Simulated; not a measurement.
Input of the run:

```
crystal:
  lattice:
    - [3.1962448201, 0.0, 0.0]
    - [0.0, 3.1962448201, 0.0]
    - [0.0, 0.0, 25.1703887398]
  atoms:
    - { symbol: P, position: [0.0, 0.5, 0.2979691763] }
    - { symbol: B, position: [0.5, 0.5, 0.3428649149] }
    - { symbol: P, position: [0.5, 0.0, 0.3877606535] }
    - { symbol: B, position: [0.0, 0.0, 0.4326563921] }
    - { symbol: P, position: [0.0, 0.5, 0.4775521307] }
    - { symbol: B, position: [0.5, 0.5, 0.5224478693] }
    - { symbol: P, position: [0.5, 0.0, 0.5673436079] }
    - { symbol: B, position: [0.0, 0.0, 0.6122393465] }
    - { symbol: P, position: [0.0, 0.5, 0.6571350851] }
    - { symbol: B, position: [0.5, 0.5, 0.7020308237] }
basis:
  ecutwfc: 420
kpoints:
  mp_grid: { grid: [8, 8, 1] }
hamiltonian:
  xc: pbesol
scf:
  occupations: { method: gaussian, width: 0.05 }
output:
  forces: true
  eigenvalues: true
  write_density: true
  write_potential: true
  elf: true
  volumetric_format: npy
relax:
  adjacent_minimum: "off"
  f_tol: 0.02
  max_steps: 60
efield:
  axis: 3
  dipole_correction: true
  ramp_width: 0.04
```

Command:
```bash
dft run input.yaml --threads 1 --pin off --max-ram 2560MiB --backend cpu --events-out ev --progress --plain --runs-dir out
```

What does the potential across the slab give for the work function?

The work function is 5.46 eV at the right face and 6.24 eV at the left. The vacuum level is 0.78 eV higher at the left than at the right, so the slab carries a dipole along its normal; the ramp in the vacuum, at or near the edge of the plot, is the dipole correction that keeps each side flat. The outermost atoms are 10.0 Å apart, which leaves 15.2 Å of vacuum in a cell 25.2 Å high.

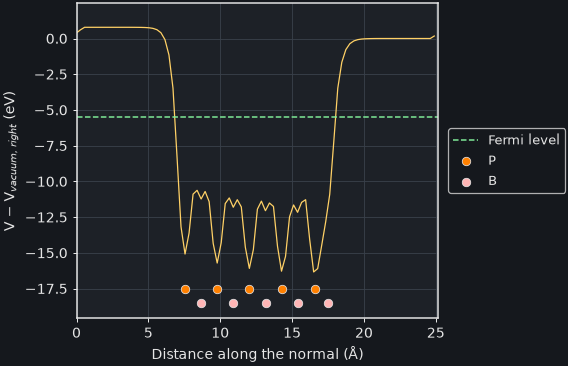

Plane-averaged electrostatic potential energy of an electron across the slab; circles at the bottom mark the heights of the atoms (positions after relaxation).

Time and hardware: the PBEsol relaxation behind this (10 atoms in its input) needed 5 min of wall time on one thread of Intel Xeon at 2.5 GHz (Skylake/Cascade Lake), with a peak memory of 0.52 GiB. The host was shared with other jobs. The program was a development build.
